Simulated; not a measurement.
Here is a crystal structure:

```
CELL_PARAMETERS angstrom
5.87463 0.00000 0.00000
-2.93732 5.08758 0.00000
0.00000 0.00000 7.69853
ATOMIC_POSITIONS crystal
Mo 0.33333 0.66667 0.24013
Mo 0.66667 0.33333 0.75987
In 0.00000 0.00000 0.00000
O 0.33333 0.66667 0.49350
O 0.66667 0.33333 0.50650
Rb 0.00000 0.00000 0.50000
O 0.15100 0.30200 0.17380
O 0.69800 0.84900 0.17380
O 0.15100 0.84900 0.17380
O 0.30200 0.15100 0.82620
O 0.84900 0.69800 0.82620
O 0.84900 0.15100 0.82620
```

Characterise the structure given above.

Answer. Composition: RbInMo₂O₈. The symmetry is that of P-3m1 (No. 164), on a primitive hexagonal lattice. Content of the cell: 1 Rb, 1 In, 2 Mo, 8 O (Z = 1). The polyhedra are InO6 octahedra and MoO4 tetrahedra; they share corners. The neighbours of Mo are four O in a tetrahedral arrangement at 1.92 to 1.95 Å. Each In atom has six O in a distorted octahedral arrangement at 2.04 Å around it. Rb is coordinated by twelve O at 2.94 to 3.39 Å. O takes two kinds of site: 2d with three Rb and one Mo (3.39 Å to Rb, 1.95 Å to Mo); 6i with one Mo, one In and one Rb (1.92 Å to Mo, 2.04 Å to In, 2.94 Å to Rb). With all bonds counted the structure is a three-dimensional framework. Leaving out the bonds to Rb, what remains is InMo2O8 layers parallel to (001).

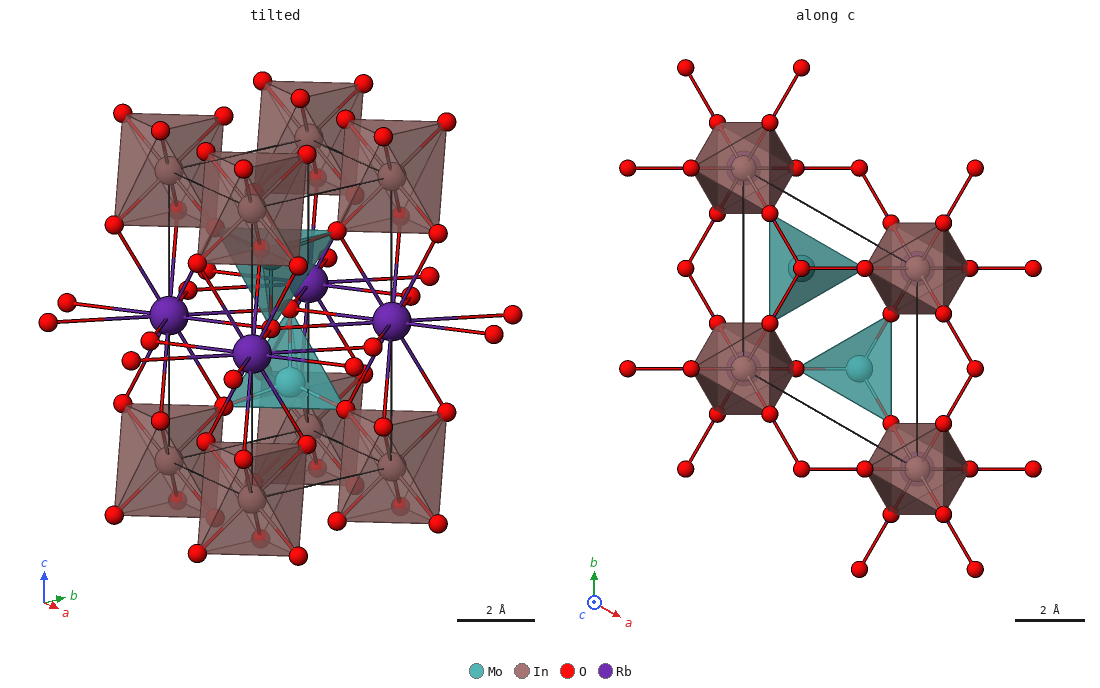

We look at a polyhedral model of the crystal slightly off an axis and along the c axis. Thin lines show the conventional unit cell, with boundary atoms drawn in all their periodic places. Some neighbours outside the box are added. Colours: rubidium purple, indium brown, molybdenum teal, oxygen red.

The geometry is that of a structure as deposited in the Crystallography Open Database, scaled to 103.0 % of the listed volume, without relaxation. It was run through an electronic-structure code as a DFT input.

At this level of theory the cell isn't at rest (stretched, at -13 GPa and force components up to 6.6 eV/Å), so its distances can differ from those at equilibrium, the more so the softer the solid.

The run behind this (12 atoms in its input) took 2.9 min on one thread (processor not recorded). The program was a development build.
